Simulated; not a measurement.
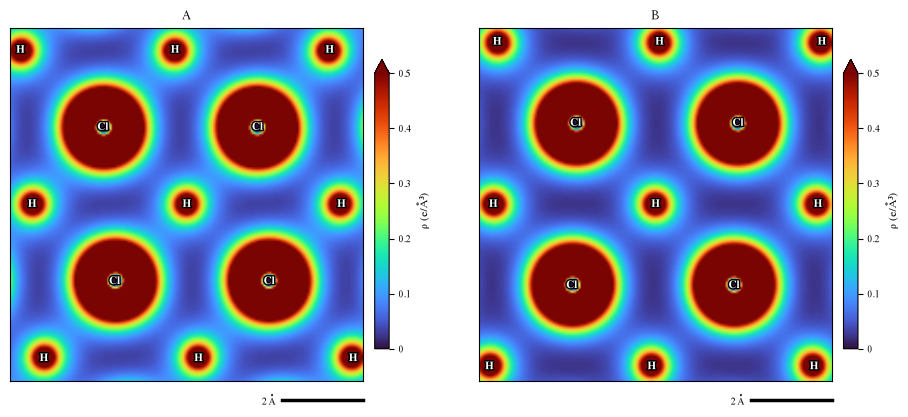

HCl. The valence charge density (pseudo) of two cells that differ in size and shape, on the (011) plane of each (indices in the axes of the calculation cell), at one length scale and on one colour scale: B has 22.6 Å³ an atom and A 20.5.

Space group I4/mmm.

Method: DFT PBEsol, scalar-relativistic, plane waves, PAW.

Core electrons are frozen (PAW), and the valence fields are smoothed inside the atomic spheres.

> What changes from the larger cell to the smaller?

From the larger cell to the smaller, the shortest Cl–H contact goes from 2.81 to 2.60 Å, and the density at its midpoint from 0.13 to 0.19 e/Å³, the ELF there from 0.50 to 0.60; the pressure goes from −9 to −10 GPa.

Of two timed runs behind this (PBEsol single point; inputs of 2 atoms), the shorter took 9.2 s of wall time and the longer 11 s, on one thread of Arm Neoverse V1. The hosts were shared with other jobs. The program was a development build.
